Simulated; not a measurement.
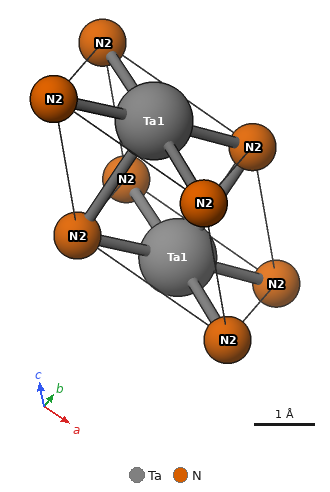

Figure 1. The structure as given in the input (ball-and-stick view of the cell of the calculation, set on other vectors, seen slightly off an axis; atoms are numbered from 1 in the order of the input). An atom can appear more than once, as a periodic image.

# What a change does: single-point calculation on TaN

System: TaN (P1, 2 atoms in the cell).
Method of the first run: DFT PBE, scalar-relativistic, plane waves, PAW, no spin polarisation.

The structure derives from an entry of the Crystallography Open Database. Text and figures count atoms from 1; the logs count them from 0 in places.

Input file, the first run:
```yaml
crystal:
  lattice:
    - [0.0340412191, 2.2336217474, 2.4528975856]
    - [2.1814608754, 0.0492475484, 2.4376912562]
    - [2.2428322078, 2.2797867505, -0.0121237839]
  atoms:
    - { symbol: Ta, position: [0.5076195496, 0.5084717105, 0.5061057965] }
    - { symbol: "N", position: [-0.0076195496, -0.0084717105, -0.0061057965] }
basis:
  ecutwfc: 420
kpoints:
  mp_grid: { grid: [14, 14, 14] }
hamiltonian:
  xc: pbe
scf:
  occupations: { method: gaussian, width: 0.15 }
output:
  forces: true
  stress: true
  eigenvalues: true
```

Command:
```bash
dft run input.yaml --threads 2 --pin off --max-ram 5120MiB --backend cpu --events-out ev --progress --plain --runs-dir out
```

Hardware: 2 threads of Intel Xeon @ 2.50GHz (Skylake/Cascade Lake), 32 GiB of memory available, shared host.

Output, shortened to warnings, some set-up lines, iterations and results (the first run):
```
Basis set: ecut = 420 eV, 475 PW (Γ), exchange–correlation on 48×48×48 points (8 copies of the dense FFT grid, shifted against one another)
Symmetry: 1 space group operations
k-points: 1376 of 2744 (time reversal used)
Initial density: superposition of atomic densities (neutral atoms: chi_scale 0, normalization atom), corrected by the library's trained network
[...]
SCF iter   1: F=—  HF=-10317.558105 eV  |F-HF|=—  |Δ(HF+E_count)|=         —  Δρ=4.32e-3  dr2=2.03e-3  ethr=1.77e-3  ⟨swp⟩=5.3  Hψ=87571  notcnv=0
SCF iter   2: F=—  HF=-10317.558010 eV  |F-HF|=—  |Δ(HF+E_count)|=   9.53e-5  Δρ=2.47e-3  dr2=6.98e-4  ethr=1.13e-5  ⟨swp⟩=2.2  Hψ=35884  notcnv=0
SCF iter   3: F=—  HF=-10317.558050 eV  |F-HF|=—  |Δ(HF+E_count)|=   4.00e-5  Δρ=4.04e-4  dr2=3.01e-5  ethr=3.88e-6  ⟨swp⟩=2.2  Hψ=25209  notcnv=0
SCF iter   4: F=—  HF=-10317.558046 eV  |F-HF|=—  |Δ(HF+E_count)|=   4.48e-6  Δρ=1.76e-4  dr2=3.79e-6  ethr=1.67e-7  ⟨swp⟩=2.2  Hψ=24240  notcnv=0
SCF iter   5: F=—  HF=-10317.558046 eV  |F-HF|=—  |Δ(HF+E_count)|=  5.78e-10  Δρ=5.64e-5  dr2=5.92e-7  ethr=2.11e-8  ⟨swp⟩=2.5  Hψ=29604  notcnv=0
SCF iter   6: F=-10317.558045 eV  HF=-10317.558045 eV  |F-HF|=1.01e-8  |Δ(HF+E_count)|=   9.06e-8  Δρ=1.71e-5  dr2=3.00e-8  ethr=5.56e-10  ⟨swp⟩=5.7  Hψ=73562  notcnv=0
SCF 1 converged in 6 iterations: F = -10317.558045 eV  dr2 = 3.00e-8
SCF converged after 6 iterations
Free energy (F): -10317.558045 eV
Harris-Foulkes:  -10317.558045 eV  (|F-HF|=1.01e-8)
Internal energy: -10317.546346 eV  (E = F + TS)
E sigma→0 (E₀):  -10317.552196 eV
Entropy (-TS):   -0.011700 eV (-5.850 meV/atom)
Fermi energy:    18.868023 eV
--- Per-component energies (eV) ---
  E_band       = -88.479193
  E_kinetic    = 494.152481
  E_local      = -677.060212  (includes V_loc(G=0)·N_el)
  E_nonlocal   = 58.994129
  E_hartree    = 223.331789
  E_xc         = -277.983414
  E_vxc        = -279.770260  (∫ρ·V_xc dr)
  E_paw        = -8523.303493  (= ΣΔE_a)
  E_vpaw       = -131.457318  (= ΣTr[D̂ρ^β])
  E_aug_tail   = 0.000252  (compensation charges beyond the density's cutoff)
  E_ewald      = -1615.677878
  E_smearing   = -0.011700  (= −TS)
  E_closure    = -0.000000  (closes the sum)
  Σ components = -10317.558045   (vs F -10317.558045, Δ=0.00e0)
--- Forces (eV/Å), atoms counted from 1 ---
  atom   1  Ta    -0.50877006    -0.37122413     0.06025693
  atom   2  N      0.50879899     0.37124887    -0.06024348
  max |Σ_I F_I| component: 2.89e-5 eV/Å
--- Stress (GPa, compression-positive) ---
      -11.499641      -4.011188       0.091626
       -4.011188     -18.963995      -0.342687
        0.091624      -0.342689     -30.006125
  P = ⅓ Tr σ = -20.1566 GPa (-201.566 kbar)
```

For the second run the input was changed thus:
```diff
-  mp_grid: { grid: [14, 14, 14] }
+  mp_grid: { grid: [14, 14, 14], shift: [0.5, 0.5, 0.5] }
+  dispersion: d3bj
+  mixing: { preconditioner: none }
```

What does this change do to the results?

The total energies belong to different models, so their difference says nothing on which is more stable or more accurate. The pressure goes from −20.16 to −25.95 GPa. The number of SCF iterations is the same. The irreducible k-points go from 1376 to 1372.

Output, shortened to warnings, some set-up lines, iterations and results (the second run):
```
Basis set: ecut = 420 eV, 475 PW (Γ), exchange–correlation on 48×48×48 points (8 copies of the dense FFT grid, shifted against one another)
Symmetry: 1 space group operations
k-points: 1372 of 2744 (time reversal used)
Initial density: superposition of atomic densities (neutral atoms: chi_scale 0, normalization atom), corrected by the library's trained network
[...]
SCF iter   1: F=—  HF=-10318.392522 eV  |F-HF|=—  |Δ(HF+E_count)|=         —  Δρ=4.27e-3  dr2=2.01e-3  ethr=1.77e-3  ⟨swp⟩=5.3  Hψ=87369  notcnv=0
SCF iter   2: F=—  HF=-10318.392381 eV  |F-HF|=—  |Δ(HF+E_count)|=   1.41e-4  Δρ=2.01e-3  dr2=4.09e-4  ethr=1.11e-5  ⟨swp⟩=2.6  Hψ=38737  notcnv=0
SCF iter   3: F=—  HF=-10318.392577 eV  |F-HF|=—  |Δ(HF+E_count)|=   1.95e-4  Δρ=1.40e-3  dr2=5.10e-4  ethr=2.27e-6  ⟨swp⟩=2.0  Hψ=24754  notcnv=0
SCF iter   4: F=—  HF=-10318.392472 eV  |F-HF|=—  |Δ(HF+E_count)|=   1.05e-4  Δρ=2.16e-4  dr2=5.17e-6  ethr=2.27e-6  ⟨swp⟩=2.0  Hψ=23577  notcnv=0
SCF iter   5: F=—  HF=-10318.392473 eV  |F-HF|=—  |Δ(HF+E_count)|=   1.83e-6  Δρ=5.72e-5  dr2=2.22e-7  ethr=2.87e-8  ⟨swp⟩=2.2  Hψ=24910  notcnv=0
SCF iter   6: F=-10318.392474 eV  HF=-10318.392474 eV  |F-HF|=1.44e-8  |Δ(HF+E_count)|=   3.09e-7  Δρ=1.40e-5  dr2=1.20e-8  ethr=5.56e-10  ⟨swp⟩=5.1  Hψ=79902  notcnv=0
SCF 1 converged in 6 iterations: F = -10318.392474 eV  dr2 = 1.20e-8
SCF converged after 6 iterations
Free energy (F): -10318.392474 eV
Harris-Foulkes:  -10318.392474 eV  (|F-HF|=1.44e-8)
Internal energy: -10318.382073 eV  (E = F + TS)
E sigma→0 (E₀):  -10318.387274 eV
Entropy (-TS):   -0.010400 eV (-5.200 meV/atom)
Fermi energy:    18.873200 eV
--- Per-component energies (eV) ---
  E_band       = -88.483605
  E_kinetic    = 494.137269
  E_local      = -677.052683  (includes V_loc(G=0)·N_el)
  E_nonlocal   = 58.999590
  E_hartree    = 223.329378
  E_xc         = -277.985416
  E_vxc        = -279.772990  (∫ρ·V_xc dr)
  E_paw        = -8523.300190  (= ΣΔE_a)
  E_vpaw       = -131.453360  (= ΣTr[D̂ρ^β])
  E_aug_tail   = 0.000252  (compensation charges beyond the density's cutoff)
  E_ewald      = -1615.677878
  E_disp       = -0.832396  (pairwise vdW)
  E_smearing   = -0.010400  (= −TS)
  E_closure    = -0.000000  (closes the sum)
  Σ components = -10318.392474   (vs F -10318.392474, Δ=0.00e0)
--- Forces (eV/Å), atoms counted from 1 ---
  atom   1  Ta    -0.51583859    -0.38581168     0.04822615
  atom   2  N      0.51584045     0.38581469    -0.04821047
  max |Σ_I F_I| component: 1.57e-5 eV/Å
--- Stress (GPa, compression-positive) ---
      -17.736008      -3.770368       0.126143
       -3.770367     -24.797572      -0.509041
        0.126144      -0.509040     -35.305920
  P = ⅓ Tr σ = -25.9465 GPa (-259.465 kbar)
```

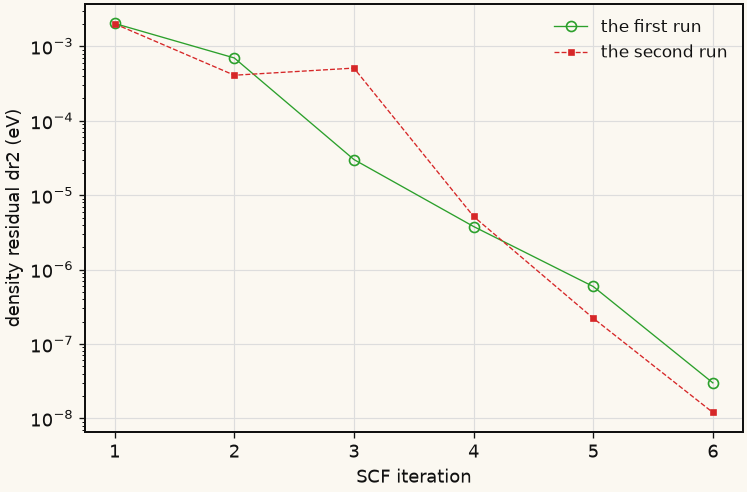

Figure 2. Convergence of the two runs: density residual dr2 against the SCF iteration. The first run takes 6 iterations in all, and the second run takes 6.

The two runs side by side:

| quantity | the first run | the second run |
| --- | --- | --- |
| outcome | converged | converged |
| free energy per atom (eV) | −5158.7790 | −5159.1962 |
| energy per atom, smearing taken to zero (eV) | −5158.7761 | −5159.1936 |
| gap on the mesh (eV) | 0.00 | 0.00 |
| pressure (GPa) | −20.16 | −25.95 |
| largest force (eV/Å) | 0.633 | 0.646 |
| SCF iterations | 6 | 6 |
| irreducible k-points | 1376 | 1372 |
| plane waves at Γ | 475 | 475 |
| wall time (shared host) | 20 s | 17 s |

For both runs: Spin–orbit coupling is left out, which matters for Ta.
